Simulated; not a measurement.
Cell and atoms:

```
C
1.0
     2.52211    0.00000    0.00000
     0.00000    2.52211    0.00000
     0.00000    0.00000    3.45980
C
4
Direct
  0.50000 0.50000 0.50000
  0.00000 0.50000 0.25000
  0.00000 0.00000 0.00000
  0.50000 0.00000 0.75000
```

Question: Give a crystallographic description of this input.

Answer: The element is carbon. Space group I4_1/amd (No. 141), lattice body-centred tetragonal. The cell holds four atoms. Each C is bonded to four C in a tetrahedral arrangement at 1.53 Å. The bonds build a three-dimensional framework.

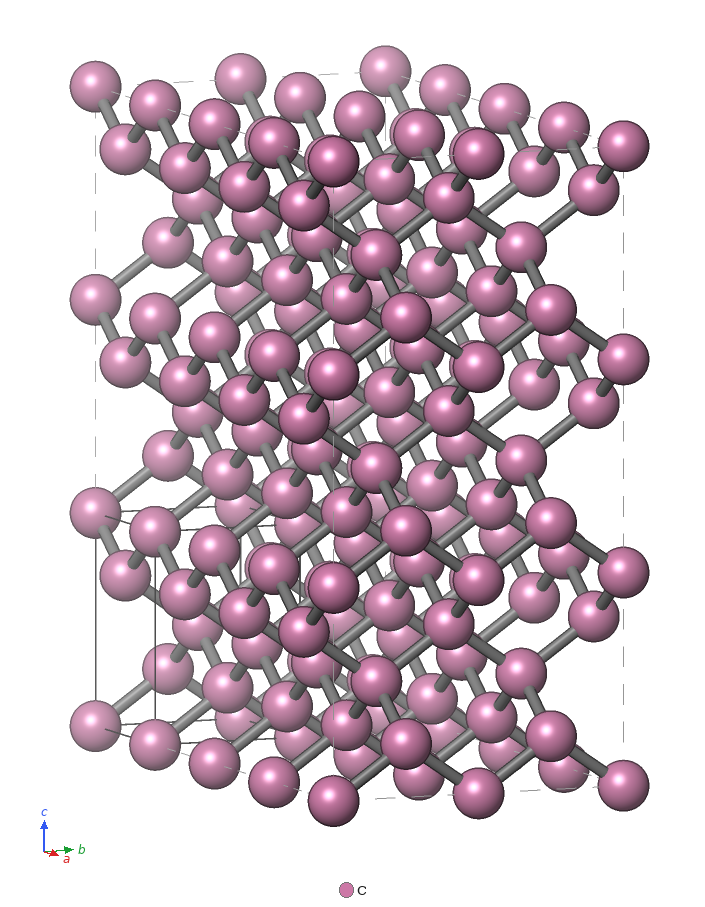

Ball-and-stick representation of a periodic structure, projected slightly off an axis. The structure is repeated 4×2×3 times; solid lines mark one conventional unit cell. Colours: carbon pink.

The structure was taken from a structure as deposited in the Crystallography Open Database. The cell was then strained or its atoms displaced on purpose. An electronic-structure calculation with the program was run on it.

At this level of theory the run's own cell isn't at rest (compressed, at 16 GPa), so its distances can differ from those at equilibrium, the more so the softer the solid.

Cost: the PBE single point behind this (2 atoms in its input) took 1 s of wall time on one thread of Intel Xeon Platinum 8488C (Sapphire Rapids), with a peak memory of 0.3 GiB. Command: `dft run input.yaml --threads 1 --pin off --max-ram 2560MiB --backend cpu --events-out ev --progress --plain --runs-dir out`. The host was shared, and the program was a development build.
